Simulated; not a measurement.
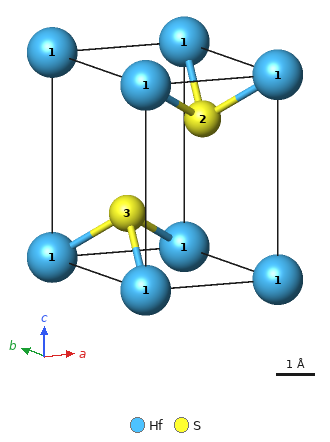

*The structure as given in the input (ball-and-stick view of the cell of the calculation, seen at an oblique angle; atoms are numbered from 1 in the order of the input). An atom can appear more than once, as a periodic image.*

Near neighbours in the periodic cell (some may lie outside the picture): Hf has 6 S at 2.54 Å; S has 3 Hf at 2.54 Å.

## Run report: HfS2, geometry relaxation

HfS2 (P-3m1, 3 atoms in the cell), computed with DFT, PBE, dispersion d3bj, plane waves, PAW, no spin polarisation.

The structure derives from a Materials Project entry. Figures and captions count atoms from 1; the log counts them from 0 in places.

The program's output
```
Engine: dft, x86_64-unknown-linux-gnu
Pseudopotentials: kind: paw
Pseudopotential: Hf, paw, valence charge 26, recommended cutoff 420 eV (normal), Hf.paw
Pseudopotential: S, paw, valence charge 6, recommended cutoff 420 eV (normal), S.paw
Functional definition: PBE
  parameter kappa = 0.804
  parameter beta = 0.06672455060314922
  exchange = pbe_x(kappa = kappa, mu = beta*pi^2/3)
  correlation = pbe_c(beta = beta)
Crystal: 3 atoms, lattice volume = 65.300 Å³
Basis set: ecut = 420 eV, 1255 PW (Γ), exchange–correlation on 50×50×80 points (8 copies of the dense FFT grid, shifted against one another)
Bands: 23, of which v1, the nominal top of the filled ones, is band 19 counted from 1 (18 counted from 0)
Symmetry: 12 space group operations
Space group: P-3m1 (ITA 164), of the structure as read, at distance tolerance 4.0e-5 Å
k-points: 14 of 72
Non-local potential: Hf, projectors of the file, l = 0: 3, l = 1: 2, l = 2: 2, l = 3: 3
Non-local potential: S, projectors of the file, l = 0: 2, l = 1: 2, l = 2: 2
PAW form: soft (Blöchl's): semilocal exchange-correlation on the pseudo side does not see the compensation charge
PAW one-centre angular grid: Hf, 590 points (default); XC on 64 Gauss nodes
PAW one-centre angular grid: S, 110 points (default); XC on 64 Gauss nodes
Initial density: superposition of atomic densities (neutral atoms: chi_scale 0, normalization atom), corrected by the library's trained network
Initial wavefunctions: pseudopotential atomic-orbital guess
Functional: x = pbe(κ = 0.804, μ = 0.2195149727645171), c = pbe(β = 0.06672455060314922)
SCF iter   1: F=—  HF=-17531.145898 eV  |F-HF|=—  |Δ(HF+E_count)|=         —  Δρ=1.49e-3  dr2=7.81e-4  ethr=1.77e-3  ⟨swp⟩=4.8  Hψ=1216  notcnv=0  defer=27
preconditioner: auto → Resta (q_TF=auto, 2.493 Å⁻¹)  ε∞=5.6  [insulator: Δε(μ)=0.880 eV  Ē_g=11.756 eV  n_scr=22 (ndim 8)  ℏωp=25.2 eV  f_vac=0.048  ε∞_Penn≈5.6]
SCF iter   2: F=—  HF=-17531.145497 eV  |F-HF|=—  |Δ(HF+E_count)|=   4.01e-4  Δρ=8.83e-4  dr2=2.63e-4  ethr=2.06e-6  ⟨swp⟩=2.5  Hψ=727  notcnv=0  defer=26
SCF iter   3: F=—  HF=-17531.145826 eV  |F-HF|=—  |Δ(HF+E_count)|=   3.29e-4  Δρ=2.08e-4  dr2=7.18e-5  ethr=6.93e-7  ⟨swp⟩=2.4  Hψ=534  notcnv=0  defer=27
SCF iter   4: F=—  HF=-17531.145934 eV  |F-HF|=—  |Δ(HF+E_count)|=   1.08e-4  Δρ=7.33e-5  dr2=7.57e-6  ethr=1.89e-7  ⟨swp⟩=2.1  Hψ=499  notcnv=0  defer=1
SCF iter   5: F=—  HF=-17531.145936 eV  |F-HF|=—  |Δ(HF+E_count)|=   2.30e-6  Δρ=4.38e-5  dr2=2.30e-6  ethr=1.99e-8  ⟨swp⟩=2.0  Hψ=529  notcnv=0  defer=1
SCF iter   6: F=—  HF=-17531.145938 eV  |F-HF|=—  |Δ(HF+E_count)|=   1.31e-6  Δρ=1.53e-5  dr2=2.42e-7  ethr=6.05e-9  ⟨swp⟩=2.0  Hψ=530  notcnv=0  defer=1
SCF iter   7: F=-17531.145938 eV  HF=-17531.145938 eV  |F-HF|=2.26e-8  |Δ(HF+E_count)|=   2.04e-7  Δρ=3.91e-6  dr2=1.90e-8  ethr=2.63e-10  ⟨swp⟩=6.3  Hψ=1419  notcnv=0
SCF 1 converged in 7 iterations: F = -17531.145938 eV  dr2 = 1.90e-8
  greatest PAW one-centre occupation: 0.999 electrons in one spin orbital (limit 2), on the Hf atom at site 0 (counted from 0), in its partial waves of l = 0
relax step   1: F+E_penalty+E_count = -17531.14593797 eV  Δ(F+E_penalty+E_count) = +0.000e0 eV  max|allowed force component| = 9.858e-4 eV/Å  Δτ_max = 0.0000 Å  P = -0.013 GPa  Ω = 65.300 Å³  (7 SCF iters, dr2 threshold 1.00e-7 eV, accepted)
Crystal: 3 atoms, lattice volume = 65.237 Å³
Initial density: handed on by an earlier stage of this run
Initial wavefunctions: those handed on with the density
iter 1 solved again at ethr=5.24e-8 eV; its pass at ethr=3.10e-3 eV (dr2=1.99e-5 eV) is discarded
SCF iter   1: F=—  HF=-17531.145850 eV  |F-HF|=—  |Δ(HF+E_count)|=         —  Δρ=9.39e-5  dr2=1.87e-5  ethr=5.24e-8  ⟨swp⟩=2.0  Hψ=1446  notcnv=0
preconditioner: auto → Resta (q_TF=auto, 2.493 Å⁻¹)  ε∞=5.6  [insulator: Δε(μ)=0.863 eV  Ē_g=11.755 eV  n_scr=22 (ndim 8)  ℏωp=25.2 eV  f_vac=0.047  ε∞_Penn≈5.6]
SCF iter   2: F=—  HF=-17531.145952 eV  |F-HF|=—  |Δ(HF+E_count)|=   1.02e-4  Δρ=4.44e-5  dr2=2.76e-6  ethr=4.92e-8  ⟨swp⟩=2.0  Hψ=393  notcnv=0
SCF iter   3: F=—  HF=-17531.145947 eV  |F-HF|=—  |Δ(HF+E_count)|=   5.09e-6  Δρ=1.57e-5  dr2=3.61e-7  ethr=7.27e-9  ⟨swp⟩=2.0  Hψ=517  notcnv=0
SCF iter   4: F=—  HF=-17531.145947 eV  |F-HF|=—  |Δ(HF+E_count)|=   6.51e-8  Δρ=9.33e-6  dr2=7.38e-8  ethr=9.51e-10  ⟨swp⟩=2.0  Hψ=583  notcnv=0
SCF iter   5: F=—  HF=-17531.145947 eV  |F-HF|=—  |Δ(HF+E_count)|=   5.89e-9  Δρ=3.74e-6  dr2=1.00e-8  ethr=1.94e-10  ⟨swp⟩=2.0  Hψ=530  notcnv=0
SCF iter   6: F=-17531.145947 eV  HF=-17531.145947 eV  |F-HF|=6.69e-10  |Δ(HF+E_count)|=   1.01e-8  Δρ=8.63e-7  dr2=4.54e-10  ethr=1.64e-12  ⟨swp⟩=4.9  Hψ=1679  notcnv=0
SCF 2 converged in 6 iterations: F = -17531.145947 eV  dr2 = 4.54e-10
relax step   2: F+E_penalty+E_count = -17531.14594723 eV  Δ(F+E_penalty+E_count) = -9.258e-6 eV  max|allowed force component| = 4.245e-3 eV/Å  Δτ_max = 0.0014 Å  P = -0.001 GPa  Ω = 65.237 Å³  energy of the carried Pulay correction = +9.483e-6 eV  (6 SCF iters, dr2 threshold 6.25e-10 eV, rejected (line search))
Crystal: 3 atoms, lattice volume = 65.273 Å³
iter 1 solved again at ethr=1.88e-8 eV; its pass at ethr=3.10e-3 eV (dr2=7.15e-6 eV) is discarded
SCF iter   1: F=—  HF=-17531.145841 eV  |F-HF|=—  |Δ(HF+E_count)|=         —  Δρ=5.70e-5  dr2=6.72e-6  ethr=1.88e-8  ⟨swp⟩=2.0  Hψ=1445  notcnv=0
preconditioner: auto → Resta (q_TF=auto, 2.493 Å⁻¹)  ε∞=5.6  [insulator: Δε(μ)=0.869 eV  Ē_g=11.754 eV  n_scr=22 (ndim 8)  ℏωp=25.2 eV  f_vac=0.048  ε∞_Penn≈5.6]
SCF iter   2: F=—  HF=-17531.145947 eV  |F-HF|=—  |Δ(HF+E_count)|=   1.07e-4  Δρ=2.76e-5  dr2=1.02e-6  ethr=1.77e-8  ⟨swp⟩=2.0  Hψ=395  notcnv=0
SCF iter   3: F=—  HF=-17531.145944 eV  |F-HF|=—  |Δ(HF+E_count)|=   2.97e-6  Δρ=9.92e-6  dr2=1.46e-7  ethr=2.68e-9  ⟨swp⟩=2.1  Hψ=503  notcnv=0
SCF iter   4: F=—  HF=-17531.145944 eV  |F-HF|=—  |Δ(HF+E_count)|=   2.04e-8  Δρ=5.78e-6  dr2=2.82e-8  ethr=3.83e-10  ⟨swp⟩=2.0  Hψ=584  notcnv=0
SCF iter   5: F=—  HF=-17531.145944 eV  |F-HF|=—  |Δ(HF+E_count)|=   2.73e-9  Δρ=2.42e-6  dr2=4.19e-9  ethr=7.42e-11  ⟨swp⟩=2.0  Hψ=528  notcnv=0
SCF iter   6: F=—  HF=-17531.145944 eV  |F-HF|=—  |Δ(HF+E_count)|=   4.61e-9  Δρ=5.67e-7  dr2=2.09e-10  ethr=1.10e-11  ⟨swp⟩=2.0  Hψ=480  notcnv=0
SCF iter   7: F=—  HF=-17531.145944 eV  |F-HF|=—  |Δ(HF+E_count)|=  3.71e-10  Δρ=8.54e-8  dr2=6.88e-12  ethr=1.00e-12  ⟨swp⟩=2.1  Hψ=472  notcnv=0
SCF iter   8: F=-17531.145944 eV  HF=-17531.145944 eV  |F-HF|=0.00e0  |Δ(HF+E_count)|=  2.18e-11  Δρ=3.28e-8  dr2=9.98e-13  ethr=1.00e-12  ⟨swp⟩=6.2  Hψ=1647  notcnv=0
SCF 3 converged in 8 iterations: F = -17531.145944 eV  dr2 = 9.98e-13
relax step   3: F+E_penalty+E_count = -17531.14594428 eV  Δ(F+E_penalty+E_count) = -6.310e-6 eV  max|allowed force component| = 6.826e-4 eV/Å  Δτ_max = 0.0005 Å  P = -0.000 GPa  Ω = 65.273 Å³  energy of the carried Pulay correction = +4.070e-6 eV  (8 SCF iters, accepted)
Initial wavefunctions: pseudopotential atomic-orbital guess (no wavefunctions were taken with the density)
iter 1 solved again at ethr=2.97e-7 eV; its pass at ethr=3.10e-3 eV (dr2=1.13e-4 eV) is discarded
SCF iter   1: F=—  HF=-17531.145826 eV  |F-HF|=—  |Δ(HF+E_count)|=         —  Δρ=1.39e-6  dr2=1.80e-9  ethr=2.97e-7  ⟨swp⟩=3.0  Hψ=2082  notcnv=0  defer=26
eigensolver tolerance schedule: the retry pair's looser diagonalisation over-reported the residual by 62798.18 of it (diagonalisation noise at an unbounded share of the residual, at the tolerance the schedule requests for it); recorded, not acted on — ethr = c·dr2/N_el stays at c = 1.0e-1
preconditioner: auto → Resta (q_TF=auto, 2.493 Å⁻¹)  ε∞=5.6  [insulator: Δε(μ)=0.868 eV  Ē_g=11.754 eV  n_scr=22 (ndim 8)  ℏωp=25.2 eV  f_vac=0.048  ε∞_Penn≈5.6]
SCF iter   2: F=—  HF=-17531.145938 eV  |F-HF|=—  |Δ(HF+E_count)|=   1.13e-4  Δρ=8.86e-7  dr2=5.54e-10  ethr=4.72e-12  ⟨swp⟩=3.7  Hψ=876  notcnv=0  defer=9
SCF iter   3: F=—  HF=-17531.145938 eV  |F-HF|=—  |Δ(HF+E_count)|=  3.64e-11  Δρ=5.62e-7  dr2=1.87e-10  ethr=1.46e-12  ⟨swp⟩=2.1  Hψ=525  notcnv=0  defer=9
SCF iter   4: F=—  HF=-17531.145938 eV  |F-HF|=—  |Δ(HF+E_count)|=  4.73e-11  Δρ=1.96e-7  dr2=6.40e-11  ethr=1.00e-12  ⟨swp⟩=2.0  Hψ=406  notcnv=0  defer=9
SCF iter   5: F=—  HF=-17531.145938 eV  |F-HF|=—  |Δ(HF+E_count)|=  2.18e-11  Δρ=4.89e-8  dr2=1.76e-12  ethr=1.00e-12  ⟨swp⟩=1.9  Hψ=481  notcnv=0  defer=9
SCF iter   6: F=-17531.145938 eV  HF=-17531.145938 eV  |F-HF|=0.00e0  |Δ(HF+E_count)|=  3.64e-12  Δρ=1.86e-8  dr2=3.49e-13  ethr=1.00e-12  ⟨swp⟩=7.4  Hψ=1573  notcnv=0
SCF 4 converged in 6 iterations: F = -17531.145938 eV  dr2 = 3.49e-13
relax step   4: F+E_penalty+E_count = -17531.14593844 eV  Δ(F+E_penalty+E_count) = +5.839e-6 eV  max|allowed force component| = 6.843e-4 eV/Å  Δτ_max = 0.0000 Å  P = -0.000 GPa  Ω = 65.273 Å³  stress off target by 5.10e-3 GPa  SCF on the basis re-selected at this cell (its energy is not comparable with the rows above)  (6 SCF iters)
```

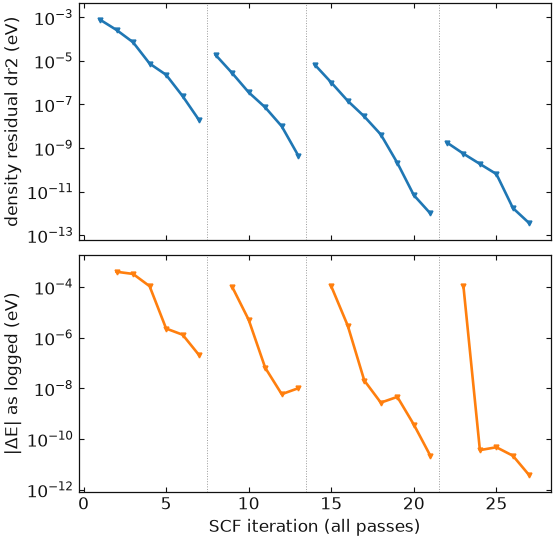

*Convergence of the self-consistent field: density residual dr2 and size of the energy change against the SCF iteration. The dotted lines part the SCF passes of the relaxation: geometry steps, rejected trials and re-solves on a re-selected basis.*

The passes take 7, 6, 8 and 6 iterations.

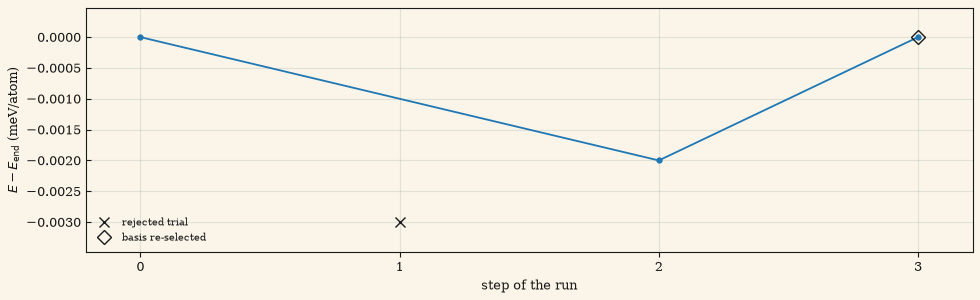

*Progress of the relaxation, step by step (the first geometry is step 0 here and step 1 in the log).*

No atom moves by more than 0.005 Å relative to the cell. The space group stays P-3m1 (No. 164). The energy falls by next to nothing (0.0 meV per atom) in 2 geometry steps. The largest force component goes from 0.00099 to 0.00068 eV/Å. Pressure: −0.01 GPa at the start and 0.00 GPa at the end. The line search rejected the trial step at point 1 (counted from 0) and went back. A last SCF at the same geometry on a re-selected plane-wave basis shifts the energy by +0.0 meV per atom.

```
basis re-selected at this cell: Δ(F+E_penalty+E_count) = +5.839e-6 eV, ΔP = +0.000 GPa vs the last step (what re-selecting the basis moved, of the pressure what is left beyond the Pulay correction that the steps carried, after the strain that the cell walked since its last selection, with what the two solves' SCF thresholds leave and, on support functions, any second-order correction that the steps lacked; it is no measure of the basis error at this ecutwfc). This SCF's stress stands 5.10e-3 GPa from its target on what of the cell is left free (relax.cell.stress_tol is 1.00e-2 GPa) and its largest allowed force component is 6.84e-4 eV/Å (relax.f_tol is 1.00e-3 eV/Å): within both
SCF converged after 6 iterations
Free energy (F): -17531.145938 eV
Harris-Foulkes:  -17531.145938 eV  (|F-HF|=0.00e0)
Internal energy: -17531.145938 eV  (E = F + TS)
E sigma→0 (E₀):  -17531.145938 eV
Fermi energy:    9.585888 eV
--- Per-component energies (eV) ---
  E_band       = -193.605375
  E_kinetic    = 635.088986
  E_local      = -8034.240808  (includes V_loc(G=0)·N_el)
  E_nonlocal   = -1186.792526
  E_hartree    = 3709.257987
  E_xc         = -494.395035
  E_vxc        = -441.199895  (∫ρ·V_xc dr)
  E_paw        = -8127.487128  (= ΣΔE_a)
  E_vpaw       = 1415.022936  (= ΣTr[D̂ρ^β])
  E_aug_tail   = 0.000002  (compensation charges beyond the density's cutoff)
  E_ewald      = -4031.560446
  E_disp       = -1.016969  (pairwise vdW)
  E_smearing   = -0.000000  (= −TS)
  E_closure    = 0.000000  (closes the sum)
  Σ components = -17531.145938   (vs F -17531.145938, Δ=0.00e0)
--- Forces (eV/Å), atoms counted from 1 ---
  atom   1  Hf    -0.00000000    -0.00000000     0.00000000
  atom   2  S      0.00000000     0.00000000    -0.00068428
  atom   3  S      0.00000000    -0.00000000     0.00068428
  max |Σ_I F_I| component: 1.85e-17 eV/Å
--- Stress (GPa, compression-positive) ---
        0.001924       0.000000      -0.000000
        0.000000       0.001924       0.000000
       -0.000000       0.000000      -0.005100
  P = ⅓ Tr σ = -0.0004 GPa (-0.004 kbar)
--- Band table (eV; the first three rows and the last of 14) ---
  k-point 0: bands = ["-52.5466", "-21.2389", "-21.1204", "-21.1204", "-3.7413", "-2.6704", "-2.5041", "-2.4847", "-2.4847", "-2.4759", "-2.4759", "-2.4629", "-1.7528", "4.5425", "6.6730", "6.6730", "9.4081", "9.4081", "9.5859", "11.4290", "11.4290", "12.0015", "14.7606"]
  k-point 1: bands = ["-52.5466", "-21.2393", "-21.1204", "-21.1204", "-3.4399", "-2.7983", "-2.5041", "-2.4848", "-2.4848", "-2.4759", "-2.4759", "-2.4629", "-2.1271", "5.8533", "6.7263", "6.7263", "7.5165", "9.2342", "9.2342", "11.3740", "11.3740", "12.2968", "15.2930"]
  k-point 2: bands = ["-52.5449", "-21.2289", "-21.1724", "-21.1321", "-3.4393", "-2.6476", "-2.5013", "-2.4812", "-2.4797", "-2.4768", "-2.4688", "-2.4683", "-1.8267", "4.9447", "6.3813", "6.8282", "7.7896", "8.7776", "9.4109", "11.2900", "12.1776", "12.4630", "14.5119"]
  k-point 13: bands = ["-52.5387", "-21.2619", "-21.2619", "-21.1933", "-2.5912", "-2.5912", "-2.4917", "-2.4901", "-2.4841", "-2.4841", "-2.4677", "-1.9858", "-1.9858", "5.6635", "5.6635", "5.7397", "7.1433", "7.6362", "7.6362", "12.2708", "12.7456", "12.7456", "15.7918"]
--- Relaxed structure (3 steps of the walk, 2 accepted, 1 SCFs on fresh bases) ---
  F+E_penalty+E_count = -17531.14593844 eV   max|allowed force component| = 6.843e-4 eV/Å   (the final SCF, on the basis selected at the relaxed cell)
  cell:  # Å, volume = 65.2730 Å³
    - [3.611693142263719, 0.0, -9.161873451076995e-20]
    - [-1.8058465711318594, 3.1278180118744245, 4.580936725538497e-20]
    - [-1.4660147525715993e-19, -2.948458594132548e-33, 5.778051687784613]
  atoms:
    - { symbol: Hf, position: [-4.832200785039355e-35, 0.0, -6.2530432552263475e-21] }
    - { symbol: S, position: [0.6666666666666666, 0.3333333333333333, 0.7485539532656567] }
    - { symbol: S, position: [0.3333333333333333, 0.6666666666666666, 0.25144604673434345] }
```

Trajectory as extended XYZ (Å, eV, eV/Å), 4 frames, from step=1 to step=4
```
3
Lattice="3.6120 0.0000 0.0000 -1.8060 3.1281 0.0000 0.0000 0.0000 5.7796" Properties=species:S:1:pos:R:3:forces:R:3 step=1 energy=-17531.14594 pressure_GPa=-0.01
Hf    0.0000    0.0000    0.0000    0.0000   0.0000   0.0000
S     1.8060    1.0427    4.3268    0.0000   0.0000  -0.0010
S     0.0000    2.0854    1.4528    0.0000   0.0000   0.0010
3
Lattice="3.6112 0.0000 0.0000 -1.8056 3.1274 0.0000 0.0000 0.0000 5.7764" Properties=species:S:1:pos:R:3:forces:R:3 step=2 energy=-17531.14595 pressure_GPa=-0.00 accepted=F
Hf    0.0000    0.0000    0.0000    0.0000   0.0000   0.0000
S     1.8056    1.0425    4.3230    0.0000   0.0000   0.0042
S     0.0000    2.0849    1.4534    0.0000   0.0000  -0.0042
3
Lattice="3.6117 0.0000 0.0000 -1.8058 3.1278 0.0000 0.0000 0.0000 5.7781" Properties=species:S:1:pos:R:3:forces:R:3 step=3 energy=-17531.14594 pressure_GPa=-0.00
Hf    0.0000    0.0000    0.0000    0.0000   0.0000   0.0000
S     1.8058    1.0426    4.3252    0.0000   0.0000  -0.0007
S     0.0000    2.0852    1.4529    0.0000   0.0000   0.0007
3
Lattice="3.6117 0.0000 0.0000 -1.8058 3.1278 0.0000 0.0000 0.0000 5.7781" Properties=species:S:1:pos:R:3:forces:R:3 step=4 energy=-17531.14594 pressure_GPa=-0.00
Hf    0.0000    0.0000    0.0000    0.0000   0.0000   0.0000
S     1.8058    1.0426    4.3252    0.0000   0.0000  -0.0007
S     0.0000    2.0852    1.4529    0.0000   0.0000   0.0007
```

This output came from the following input.

Input file
```yaml
crystal:
  lattice:
    - [3.6119650026, 0.0, 0.0]
    - [-1.8059825013, 3.1280534498, 0.0]
    - [0.0, 0.0, 5.7795973802]
  atoms:
    - { symbol: Hf, position: [0.0, 0.0, 0.0] }
    - { symbol: S, position: [0.6666666667, 0.3333333333, 0.7486359692] }
    - { symbol: S, position: [0.3333333333, 0.6666666667, 0.2513640308] }
basis:
  ecutwfc: 420
kpoints:
  mp_grid: { grid: [6, 6, 2] }
hamiltonian:
  xc: pbe
  dispersion: d3bj
scf:
  occupations: { method: fixed }
output:
  forces: true
  stress: true
  eigenvalues: true
relax:
  adjacent_minimum: "off"
  f_tol: 0.001
  max_steps: 60
  cell: { stress_tol: 0.01 }
```

Command:
```bash
dft run input.yaml --threads 1 --pin off --max-ram 2560MiB --backend cpu --events-out ev --progress --plain --runs-dir out
```

Key numbers

| quantity | value |
| --- | --- |
| outcome | converged |
| space group (tolerance 0.01 Å) | P-3m1 (164) |
| electrons treated | 38 |
| free energy | −17531.1459 eV |
| Fermi energy | 9.586 eV |
| gap on the k-point mesh | 0.87 eV |
| pressure | 0.00 GPa |
| final volume | 65.27 Å³ |
| largest force (length of the vector) at the end | 0.001 eV/Å |
| final cell | a = 3.612 Å, b = 3.612 Å, c = 5.778 Å, α = 90.00°, β = 90.00°, γ = 120.00° |
| hardware | 1 thread of Intel Xeon (Sapphire Rapids), 64 GiB of memory available, shared host |
| wall time | 4.2 s |
| peak memory | 0.39 GiB |

Notes

Settings noted for this run: cell and atoms relaxed tightly for response. These settings are looser than, or depart from, a standard set-up, so the numbers are not reference values for this system. The mesh needn't hold the band edges, so the true gap of this method can differ. Spin–orbit coupling is left out, which matters for Hf.
